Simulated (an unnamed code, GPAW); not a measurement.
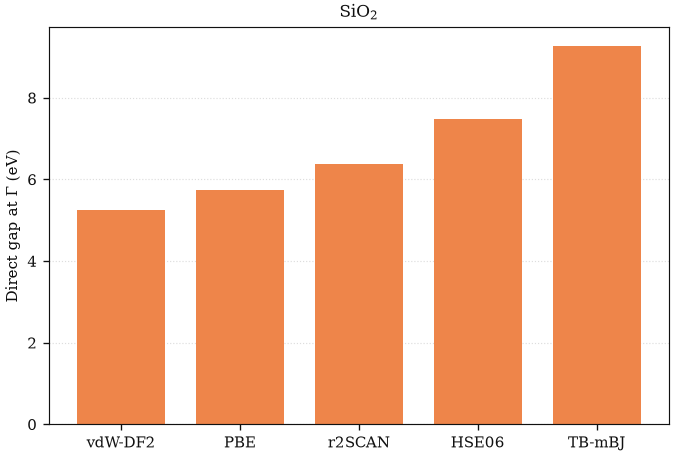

Direct gap at Γ, by several methods on one cell of SiO2, space group R32 (No. 155), 9 atoms in the primitive cell; a = 7.951 Å, c = 7.850 Å (hexagonal axes). All runs are without spin-orbit coupling and carry no moments. The cell is at 4 GPa in PBE.

**How do the methods rank at Γ?**

From low to high: vdW-DF2 5.25, PBE 5.73, r2SCAN 6.38, HSE06 7.48, TB-mBJ 9.26 eV.

| method | program | Γ (eV) |
| --- | --- | --- |
| vdW-DF2 | GPAW | 5.25 |
| PBE | unnamed code | 5.73 |
| r2SCAN | unnamed code | 6.38 |
| HSE06 | unnamed code | 7.48 |
| TB-mBJ | GPAW | 9.26 |

Settings. vdW-DF2: GPAW PAW data sets (gpaw-data 1.2.1), 4×4×4 k mesh, 800 eV cutoff, Fermi-Dirac smearing of 0.05 eV (GPAW). PBE: unnamed-code PAW, 5×5×5 k mesh, 420 eV cutoff, Fermi-Dirac smearing of 0.05 eV (unnamed code). r2SCAN: unnamed-code PAW, 5×5×5 k mesh, 500 eV cutoff, Fermi-Dirac smearing of 0.05 eV (unnamed code). HSE06: unnamed-code PAW, 4×4×4 k mesh, 420 eV cutoff, Fermi-Dirac smearing of 0.05 eV (unnamed code). TB-mBJ: GPAW PAW data sets for LDA (gpaw-data 1.2.1), 4×4×4 k mesh, 800 eV cutoff, Fermi-Dirac smearing of 0.05 eV (GPAW).

These are five of the 10 methods that were run on this cell. The runs come from different programs and meshes, which adds differences of its own. The usual form of SiO2 is α-quartz. vdW-DF2, r2SCAN, HSE06 and TB-mBJ: the PAW data sets were made with another functional. LDA, GGA and most meta-GGA functionals understate gaps. TB-mBJ: this is a model potential built to give gaps, with no total energy.

Time and hardware: PBE band structure in the unnamed code, 12 s on 4 threads. Time covers all that its run computed. The hosts were shared with other jobs. The unnamed code was a development build.
